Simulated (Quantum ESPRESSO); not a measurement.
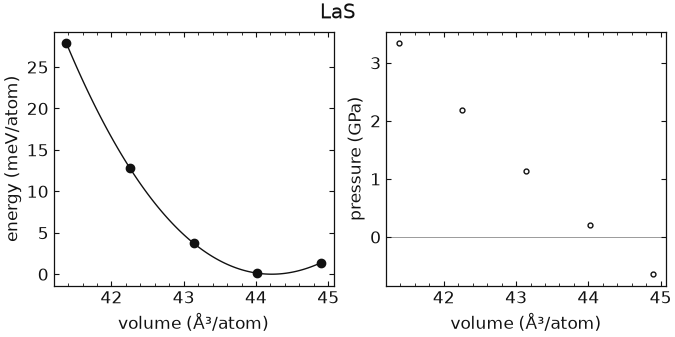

Plotted: energy and pressure against volume for LaS, space group P4/nmm (No. 129).

Structure:
```
La S
1.0
     4.07550    0.00000    0.00000
     0.00000    4.07550    0.00000
     0.00000    0.00000   10.60026
La S
2 2
Direct
  0.50000 0.00000 0.37841
  0.00000 0.50000 0.62159
  0.00000 0.50000 0.34544
  0.50000 0.00000 0.65456
```

Calculation (Quantum ESPRESSO 7.5): plane-wave DFT, no spin polarisation; energies at scaled volumes of the given cell, shape and fractions fixed, counted from the fit's minimum, third-order Birch-Murnaghan fit. Level: PBE.

k mesh 7×7×3; occupations Fermi–Dirac; smearing width 0.05 eV; potentials SSSP 1.3 efficiency PBE; wave cutoff 748.3 eV; density cutoff 5987 eV.

Question: How stiff is the solid, and where is its volume at rest?

Answer: A third-order Birch–Murnaghan fit gives V0 = 44.22 Å³/atom, B0 = 43.4 GPa and B′ = 4.4.

Question: Read off the course of the pressure.

Answer: It falls from 3.34 GPa at volume 41.38 Å³/atom to −0.64 GPa at 44.90 Å³/atom, and changes sign near 44.23 Å³/atom.

Note: the atomic fractions, and in a volume scan the shape, are frozen while scaling, which makes layered, chain and framework solids too stiff.

Run time: the PBE equation of state behind this (4 atoms in its input) took 20 min (wall time) on one thread of Arm Neoverse V2. The command was `OMP_NUM_THREADS=1 pw.x -in pw.in > pw.out`. The host was shared with other jobs, which can slow a run.
